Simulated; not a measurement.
**YCrO4: a changed input and its effect**

System: YCrO4 (I4₁/amd, 12 atoms in the cell).
Method of the first run: DFT PBE+U, scalar-relativistic, plane waves, PAW, Ueff = 3.7 eV on Cr d, spin-polarised.

The structure derives from an entry of the Crystallography Open Database. Text and figures count atoms from 1; the logs count them from 0 in places.

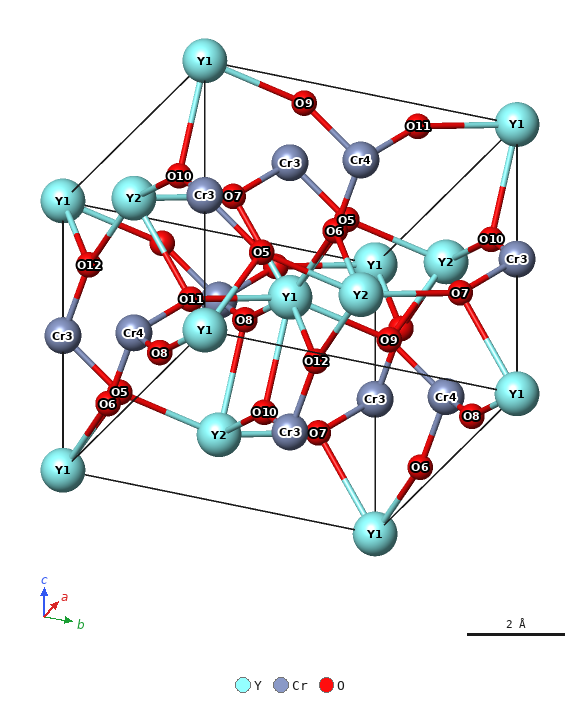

**Figure 1.** The input geometry (ball-and-stick view of the cell 2 times as large as that of the calculation, set on its symmetry axes, seen at an oblique angle; atoms are numbered from 1 in the order of the input).

The input, the first run:
```yaml
crystal:
  lattice:
    - [-3.556, 3.556, 3.1255]
    - [3.556, -3.556, 3.1255]
    - [3.556, 3.556, -3.1255]
  atoms:
    - { symbol: "Y", position: [0.0, 0.0, 0.0], spin: 0.01 }
    - { symbol: "Y", position: [0.75, 0.25, 0.5], spin: 0.01 }
    - { symbol: Cr, position: [0.5, 0.5, 0.0], spin: 0.7 }
    - { symbol: Cr, position: [0.25, 0.75, 0.5], spin: 0.7 }
    - { symbol: O, position: [0.514, 0.332, 0.182], spin: 0.01 }
    - { symbol: O, position: [0.082, 0.4, 0.318], spin: 0.01 }
    - { symbol: O, position: [0.15, 0.332, 0.818], spin: 0.01 }
    - { symbol: O, position: [0.082, 0.764, 0.682], spin: 0.01 }
    - { symbol: O, position: [0.236, 0.918, 0.318], spin: 0.01 }
    - { symbol: O, position: [0.668, 0.486, 0.818], spin: 0.01 }
    - { symbol: O, position: [0.6, 0.918, 0.682], spin: 0.01 }
    - { symbol: O, position: [0.668, 0.85, 0.182], spin: 0.01 }
magnetization:
  spin_polarized: true
basis:
  ecutwfc: 420
  fft_grid_basis: typed
kpoints:
  mp_grid: { grid: [6, 6, 6] }
hamiltonian:
  xc: pbe
  hubbard: { sites: [{ species: Cr, l: d, u_eff: 3.7 }] }
  pseudopotentials: { kind: paw }
scf:
  occupations: { method: gaussian, width: 0.05 }
output:
  forces: true
  stress: true
  eigenvalues: true
  bader: true
  write_density: true
  volumetric_format: npy
  populations: true
```

Launched with:
```bash
dft run input.yaml --threads 4 --pin off --max-ram 8192MiB --backend cpu --events-out ev --progress --plain --runs-dir out
```

Hardware: 4 threads of Arm Neoverse N1, 98 GiB of memory available, shared host.

Output, shortened to warnings, some set-up lines, iterations and results (the first run):
```
Basis set: ecut = 420 eV, 3079 PW (Γ), exchange–correlation on 80×80×80 points (8 copies of the dense FFT grid, shifted against one another)
Symmetry: 16 space group operations
k-points: 30 of 216
Initial density: superposition of atomic densities (chi_scale 0.1, normalization cell, long waves kept (reshape's long-wave potential 0.00 eV rms))
[...]
SCF iter   1: F=—  HF=-18997.124898 eV  |F-HF|=—  |Δ(HF+E_count)|=         —  Δρ=5.56e-2 (↑4.34e-2 ↓5.56e-2)  dr2=1.76e1  dr2_m=2.70e-1  M=1.992 μB ∫|m|=2.257 μB  β_m=0.30  …
SCF iter   2: F=—  HF=-18995.789164 eV  |F-HF|=—  |Δ(HF+E_count)|=    1.34e0  Δρ=2.54e-2 (↑2.54e-2 ↓2.24e-2)  dr2=2.59e0  dr2_m=2.47e-1  M=2.000 μB ∫|m|=2.410 μB  β_m=0.30  …
SCF iter   3: F=—  HF=-18995.842612 eV  |F-HF|=—  |Δ(HF+E_count)|=   5.34e-2  Δρ=1.93e-2 (↑1.93e-2 ↓1.70e-2)  dr2=1.63e0  dr2_m=1.60e-1  M=2.000 μB ∫|m|=2.472 μB  β_m=0.30  …
SCF iter   4: F=—  HF=-18995.687557 eV  |F-HF|=—  |Δ(HF+E_count)|=   1.55e-1  Δρ=1.26e-2 (↑1.26e-2 ↓9.18e-3)  dr2=3.17e-1  dr2_m=8.62e-2  M=2.000 μB ∫|m|=2.484 μB  β_m=0.30  …
SCF iter   5: F=—  HF=-18995.764407 eV  |F-HF|=—  |Δ(HF+E_count)|=   7.68e-2  Δρ=8.60e-3 (↑5.84e-3 ↓8.60e-3)  dr2=1.19e-1  dr2_m=5.62e-2  M=2.000 μB ∫|m|=2.530 μB  β_m=0.30  …
[... 49 lines ...]
SCF iter   1: F=—  HF=-18995.950521 eV  |F-HF|=—  |Δ(HF+E_count)|=         —  Δρ=5.29e-6 (↑5.29e-6 ↓2.20e-6)  dr2=9.16e-8  dr2_m=5.26e-9  M=2.000 μB ∫|m|=2.523 μB  …
SCF iter   2: F=—  HF=-18995.950517 eV  |F-HF|=—  |Δ(HF+E_count)|=   4.23e-6  Δρ=1.21e-4 (↑1.21e-4 ↓1.18e-4)  dr2=3.86e-5  dr2_m=6.46e-7  M=2.000 μB ∫|m|=2.522 μB  …
SCF iter   3: F=—  HF=-18995.950506 eV  |F-HF|=—  |Δ(HF+E_count)|=   1.12e-5  Δρ=6.43e-6 (↑6.43e-6 ↓4.95e-6)  dr2=4.85e-8  dr2_m=2.78e-8  M=2.000 μB ∫|m|=2.522 μB  …
SCF iter   4: F=-18995.950521 eV  HF=-18995.950521 eV  |F-HF|=5.53e-9  |Δ(HF+E_count)|=   1.54e-5  Δρ=1.27e-6 (↑9.04e-7 ↓1.27e-6)  dr2=5.60e-9  dr2_m=1.69e-10  M=2.000 μB …
SCF 6 converged in 4 iterations: F = -18995.950521 eV  dr2 = 5.60e-9
an SCF from an earlier converged SCF that another search, or another magnetic order, replaced, along what its orbitals showed of its open shells (or to have them read), with 8 of the crystal's symmetry operations given up (46 k-points in place of 30), reached no lower state that the run goes on to. …
SCF converged after 2 iterations
Stability not told: the lowest value that the SCF's own minimisation read on its close, 1.3e-1 (residual 1.2e-3), is positive but too near zero to vouch for directions that it does not look along: no lower mode is shown, and none is ruled out
Magnetization: 2.0000 μB (50.0000 up, 48.0000 down)
Absolute magnetization: 2.5348 μB (∫|ρ↑−ρ↓|, with the PAW one-centre terms)
Spin contamination: 0.0415 ħ² per cell (⟨S²⟩ above its minimum at these occupations)
Per-site moments (μB) at R_I (Å): [(0.010835859949390361, 0.9565773820614648), (0.01083585994939037, 0.9565773820614648), (0.7776927248796184, 0.6875624896604308), (0.7776927248796183, 0.6875624896604307), (-0.010802132828209379, 0.6875624896604308), (-0.010802132828209389, 0.6875624896604308), …
Free energy (F): -18995.971381 eV
Harris-Foulkes:  -18995.971381 eV  (|F-HF|=3.64e-12)
Internal energy: -18995.971381 eV  (E = F + TS)
E sigma→0 (E₀):  -18995.971381 eV
Fermi energy:    8.389166 eV
--- Per-component energies (eV) ---
  E_band       = -939.256555
  E_kinetic    = 2694.491029
  E_local      = -8559.332975  (includes V_loc(G=0)·N_el)
  E_nonlocal   = 638.584250
  E_hartree    = 3329.696580
  E_xc         = -1217.171254
  E_vxc        = -1508.342273  (∫ρ·V_xc dr)
  E_hubbard    = 7.843986  (on-site DFT+U / exact-exchange correction)
  E_vhub       = -0.386679  (the Hubbard potential's part of the band-sum identity)
  E_paw        = -9301.439857  (= ΣΔE_a)
  E_vpaw       = -863.685850  (= ΣTr[D̂ρ^β])
  E_aug_tail   = 0.020668  (compensation charges beyond the density's cutoff)
  E_ewald      = -6588.663808
  E_smearing   = -0.000000  (= −TS)
  E_closure    = 0.000000  (closes the sum)
  Σ components = -18995.971381   (vs F -18995.971381, Δ=0.00e0)
--- Forces (eV/Å), atoms counted from 1 ---
  atom   1  Y      0.00000000     0.00000000     0.00000000
  atom   2  Y      0.00000000    -0.00000000     0.00000000
  atom   3  Cr     0.00000000    -0.00000000     0.00000000
  atom   4  Cr    -0.00000000     0.00000000     0.00000000
  atom   5  O     -0.19728664     1.34185047    -1.17540432
[...]
```

The input of the second run differs as follows (lines with − go, lines with + come):
```diff
-    - [-3.556, 3.556, 3.1255]
-    - [3.556, -3.556, 3.1255]
-    - [3.556, 3.556, -3.1255]
+    - [-3.4332802517, 3.4332802517, 3.0176370716]
+    - [3.4332802517, -3.4332802517, 3.0176370716]
+    - [3.4332802517, 3.4332802517, -3.0176370716]
-  hubbard: { sites: [{ species: Cr, l: d, u_eff: 3.7 }] }
+  elf: true
```

How does the second run compare with the first run?

The total energies belong to different models, so their difference says nothing on which is more stable or more accurate. The gap of 0.38 eV on the mesh closes. The net moment of the cell goes from 2.00 to 1.94 μB. The pressure goes from 7.66 to 30.76 GPa. The largest force goes from 1.795 to 3.655 eV/Å. The volume per atom goes from 13.17 to 11.86 Å³. The plane waves at Γ go from 3079 to 2791. On the same kind of shared host the second run took about 0.068 times as long.

Output, shortened to warnings, some set-up lines, iterations and results (the second run):
```
Basis set: ecut = 420 eV, 2791 PW (Γ), exchange–correlation on 80×80×80 points (8 copies of the dense FFT grid, shifted against one another)
Symmetry: 16 space group operations
k-points: 30 of 216
Initial density: superposition of atomic densities (chi_scale 0.1, normalization cell, long waves kept (reshape's long-wave potential 0.00 eV rms))
[...]
SCF iter   1: F=—  HF=-18981.023797 eV  |F-HF|=—  |Δ(HF+E_count)|=         —  Δρ=4.05e-2 (↑4.05e-2 ↓3.33e-2)  dr2=9.99e0  dr2_m=9.47e-2  M=0.937 μB ∫|m|=0.994 μB  β_m=0.30  …
SCF iter   2: F=—  HF=-18990.090645 eV  |F-HF|=—  |Δ(HF+E_count)|=    9.07e0  Δρ=2.44e-2 (↑2.31e-2 ↓2.44e-2)  dr2=4.20e0  dr2_m=5.21e-2  M=1.325 μB ∫|m|=1.391 μB  β_m=0.50  …
SCF iter   3: F=—  HF=-19001.310746 eV  |F-HF|=—  |Δ(HF+E_count)|=    1.12e1  Δρ=1.34e-2 (↑1.24e-2 ↓1.34e-2)  dr2=9.41e-1  dr2_m=7.46e-2  M=1.744 μB ∫|m|=1.836 μB  β_m=0.69  …
SCF iter   4: F=—  HF=-19002.096055 eV  |F-HF|=—  |Δ(HF+E_count)|=   7.85e-1  Δρ=6.27e-3 (↑6.27e-3 ↓4.28e-3)  dr2=1.27e-1  dr2_m=5.80e-3  M=1.963 μB ∫|m|=2.088 μB  β_m=0.77  …
SCF iter   5: F=—  HF=-19002.310160 eV  |F-HF|=—  |Δ(HF+E_count)|=   2.14e-1  Δρ=1.93e-3 (↑1.93e-3 ↓1.72e-3)  dr2=3.06e-2  dr2_m=2.84e-4  M=1.930 μB ∫|m|=2.053 μB  β_m=0.89  …
SCF iter   6: F=—  HF=-19002.313165 eV  |F-HF|=—  |Δ(HF+E_count)|=   3.00e-3  Δρ=1.05e-3 (↑1.05e-3 ↓9.68e-4)  dr2=5.98e-3  dr2_m=1.39e-4  M=1.942 μB ∫|m|=2.066 μB  β_m=0.93  …
SCF iter   7: F=—  HF=-19002.317141 eV  |F-HF|=—  |Δ(HF+E_count)|=   3.98e-3  Δρ=6.60e-4 (↑6.60e-4 ↓3.61e-4)  dr2=1.49e-3  dr2_m=4.88e-5  M=1.939 μB ∫|m|=2.062 μB  β_m=0.96  …
SCF iter   8: F=—  HF=-19002.317682 eV  |F-HF|=—  |Δ(HF+E_count)|=   5.41e-4  Δρ=3.58e-4 (↑3.58e-4 ↓1.47e-4)  dr2=4.72e-4  dr2_m=2.04e-5  M=1.941 μB ∫|m|=2.064 μB  β_m=0.98  …
SCF iter   9: F=—  HF=-19002.317697 eV  |F-HF|=—  |Δ(HF+E_count)|=   1.43e-5  Δρ=1.03e-4 (↑8.51e-5 ↓1.03e-4)  dr2=4.25e-5  dr2_m=3.14e-6  M=1.942 μB ∫|m|=2.065 μB  β_m=0.99  …
SCF iter  10: F=—  HF=-19002.317874 eV  |F-HF|=—  |Δ(HF+E_count)|=   1.78e-4  Δρ=3.16e-5 (↑3.16e-5 ↓1.95e-5)  dr2=4.18e-6  dr2_m=3.01e-7  M=1.941 μB ∫|m|=2.064 μB  β_m=1.00  …
SCF iter  11: F=—  HF=-19002.317875 eV  |F-HF|=—  |Δ(HF+E_count)|=   1.13e-6  Δρ=9.51e-6 (↑9.51e-6 ↓4.06e-6)  dr2=1.51e-7  dr2_m=2.52e-8  M=1.941 μB ∫|m|=2.064 μB  β_m=1.00  …
SCF iter  12: F=—  HF=-19002.317875 eV  |F-HF|=—  |Δ(HF+E_count)|=   6.74e-8  Δρ=1.89e-6 (↑1.89e-6 ↓1.32e-6)  dr2=1.31e-8  dr2_m=2.36e-10  M=1.941 μB ∫|m|=2.064 μB  β_m=1.00  …
SCF iter  13: F=-19002.317875 eV  HF=-19002.317875 eV  |F-HF|=2.04e-10  |Δ(HF+E_count)|=   1.01e-8  Δρ=5.24e-7 (↑5.24e-7 ↓4.74e-7)  dr2=7.88e-10  dr2_m=7.25e-11  M=1.941 μB …
SCF 1 converged in 13 iterations: F = -19002.317875 eV  dr2 = 7.88e-10
SCF converged after 13 iterations
Magnetization: 1.9412 μB (49.9706 up, 48.0294 down)
Absolute magnetization: 2.0721 μB (∫|ρ↑−ρ↓|, with the PAW one-centre terms)
Spin contamination: 0.0170 ħ² per cell (⟨S²⟩ above its minimum at these occupations)
Per-site moments (μB) at R_I (Å): [(0.01591140528437002, 0.9235653079452572), (0.01591140528437009, 0.9235653079452572), (0.6345927345262399, 0.6638342850264246), (0.6345927345262392, 0.6638342850264244), (0.010653196715830522, 0.6638342850264246), (0.010653196715830548, 0.6638342850264246), …
Free energy (F): -19002.317875 eV
Harris-Foulkes:  -19002.317875 eV  (|F-HF|=2.04e-10)
Internal energy: -19002.307243 eV  (E = F + TS)
E sigma→0 (E₀):  -19002.312559 eV
Entropy (-TS):   -0.010633 eV (-0.886 meV/atom)
Fermi energy:    10.859101 eV
--- Per-component energies (eV) ---
  E_band       = -808.151131
  E_kinetic    = 2723.932703
  E_local      = -8245.764019  (includes V_loc(G=0)·N_el)
  E_nonlocal   = 646.756688
  E_hartree    = 3229.330983
  E_xc         = -1223.847683
  E_vxc        = -1517.603209  (∫ρ·V_xc dr)
  E_paw        = -9308.566559  (= ΣΔE_a)
  E_vpaw       = -874.154705  (= ΣTr[D̂ρ^β])
  E_aug_tail   = 0.020763  (compensation charges beyond the density's cutoff)
  E_ewald      = -6824.170119
  E_smearing   = -0.010633  (= −TS)
  E_closure    = -0.000000  (closes the sum)
  Σ components = -19002.317875   (vs F -19002.317875, Δ=0.00e0)
--- Forces (eV/Å), atoms counted from 1 ---
  atom   1  Y     -0.00000000     0.00000000     0.00000000
  atom   2  Y      0.00000000    -0.00000000     0.00000000
  atom   3  Cr     0.00000000     0.00000000     0.00000000
  atom   4  Cr     0.00000000     0.00000000     0.00000000
  atom   5  O      0.00000000     2.88883125    -2.23906531
  atom   6  O     -2.88883125     0.00000000    -2.23906531
  atom   7  O     -0.00000000    -2.88883125    -2.23906531
  atom   8  O      2.88883125     0.00000000    -2.23906531
  atom   9  O      0.00000000    -2.88883125     2.23906531
  atom  10  O     -2.88883125     0.00000000     2.23906531
  atom  11  O      0.00000000     2.88883125     2.23906531
  atom  12  O      2.88883125    -0.00000000     2.23906531
  max |Σ_I F_I| component: 4.44e-16 eV/Å
--- Stress (GPa, compression-positive) ---
       28.590558       0.000000       0.000000
        0.000000      28.590558      -0.000000
        0.000000       0.000000      35.101673
  P = ⅓ Tr σ = 30.7609 GPa (307.609 kbar)
--- Löwdin populations: 12 sites ---
[...]
```

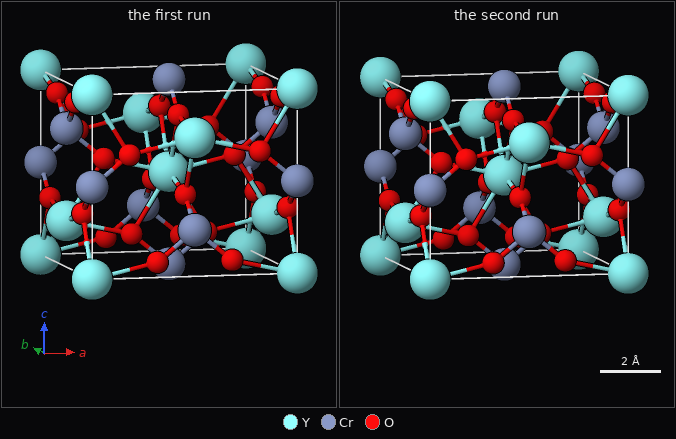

**Figure 2.** The two input geometries at one scale (ball-and-stick view of the cell 2 times as large as that of the calculation, set on its symmetry axes, seen slightly off an axis). No atom moves by more than 0.005 Å relative to the cell. The volume changes by −10.0 %, with a = b 7.112 → 6.867 Å (−3.5 %), c 6.251 → 6.035 Å (−3.5 %). Among the contacts that change: O–Y 2.446 → 2.361 Å, O–Y 2.319 → 2.239 Å, Cr–O 1.667 → 1.609 Å.

The two runs side by side:

| quantity | the first run | the second run |
| --- | --- | --- |
| outcome | converged | converged |
| free energy per atom (eV) | −1582.9976 | −1583.5265 |
| energy per atom, smearing taken to zero (eV) | −1582.9976 | −1583.5260 |
| gap on the mesh (eV) | 0.38 | 0.00 |
| net moment of the cell (μB) | 2.00 | 1.94 |
| absolute moment of the cell (μB) | 2.53 | 2.07 |
| pressure (GPa) | 7.66 | 30.76 |
| volume per atom (Å³) | 13.17 | 11.86 |
| largest force (eV/Å) | 1.795 | 3.655 |
| irreducible k-points | 30 | 30 |
| plane waves at Γ | 3079 | 2791 |
| SCF iterations | – | 13 |
| wall time (shared host) | 17 min | 69 s |

For the first run: Warnings: no lower state was ruled out. The cell is under a pressure of 7.7 GPa at this level, so it is not at its volume of zero pressure. For the second run: The cell is under a pressure of 31 GPa at this level, so it is not at its volume of zero pressure.
